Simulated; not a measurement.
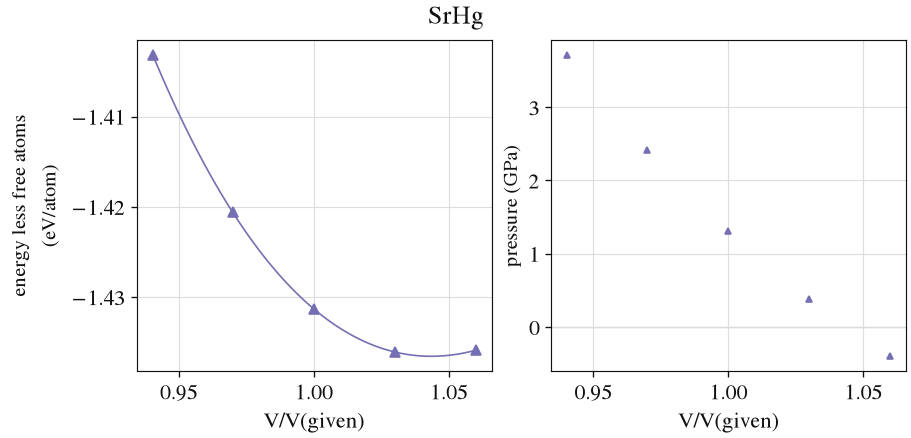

The picture above shows the energy less free atoms and pressure against V/V(given) for SrHg, space group Pm-3m (No. 221).

Cell as given: a = 3.955 Å, b = 3.955 Å, c = 3.955 Å, α = 90.00°, β = 90.00°, γ = 90.00°; 2 atoms.

Computed with an electronic-structure code: periodic Kohn-Sham DFT of a crystal at fixed atoms, scaled to the stated factor times the given cell; pressure positive in compression, energy less spherical unpolarised free atoms. Level: PBE, no spin-orbit coupling.

```tsv
setting	value
method	all-electron LAPW
relativity	scalar
k mesh	8×8×8
occupations	Fermi–Dirac
smearing width	0.08 eV
basis error target	1 (meV/atom)
nucleus	Gaussian
```

V(given) is 30.93 Å³/atom.

Question: How stiff is the solid, and where is its volume at rest?

Answer: A third-order Birch–Murnaghan fit gives V0 = 32.28 Å³/atom, B0 = 27.6 GPa and B′ = 5.0.

Question: What does the pressure do across the range?

Answer: It falls from 3.709 GPa at V/V(given) 0.941 to −0.402 GPa at 1.060, and changes sign near 1.045.

Limits of the calculation: no spin-orbit coupling on heavy atoms.

Time and hardware: 5 timed runs behind this (inputs of 2 atoms) took 6.4 to 11 s of wall time each (median 6.7 s), on one thread (processor not recorded). The program was a development build.
